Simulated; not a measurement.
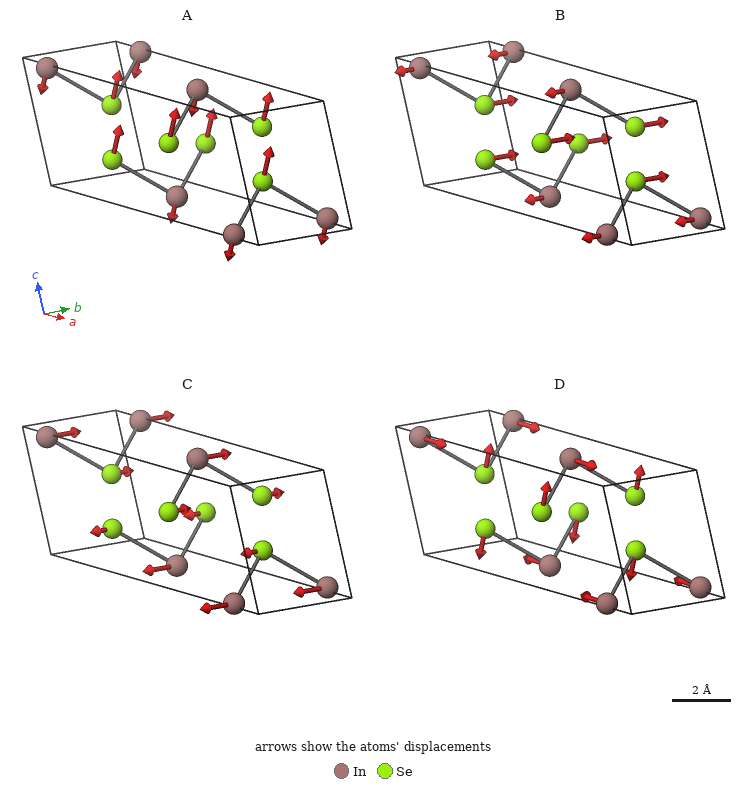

Four optical modes of a crystal of InSe at the zone centre, in no order. Displacements are drawn as red arrows; their common scale and sign are arbitrary. The picture is a ball-and-stick view of the conventional cell (2 times the calculation's cell), seen from a free direction. Lengths and directions refer to the drawn axes.

Level of theory: DFT PBEsol, scalar-relativistic, plane waves, PAW. (plane-wave cutoff 420 eV; k-point mesh 8 × 8 × 6; occupations fixed; no spin polarisation)

Frequencies are those without the non-analytic (LO–TO) term.

### Rank the modes by frequency, softest first.

C (60 cm⁻¹), B (142 cm⁻¹), A (164 cm⁻¹), D (212 cm⁻¹). C, B_g: All motion is along b; atoms of one kind move against one another, with no net shift of any sublattice; it mainly bends the In–In, In–Se bonds; the kinetic energy is shared as In 81 %, Se 19 %. B, A_u: The Se sublattice moves against the In sublattice, along b; it stretches short In–Se bonds (2.70 Å); the kinetic energy is shared as Se 59 %, In 41 %. A, B_u: The Se sublattice moves against the In sublattice, roughly along [1 0 3]; it stretches short In–Se bonds (2.67 Å); the kinetic energy is shared as Se 59 %, In 41 %. D, A_g: Atoms of one kind move against one another, with no net shift of any sublattice; of the bonds it mainly stretches In–In; the kinetic energy is shared as In 70 %, Se 30 %.
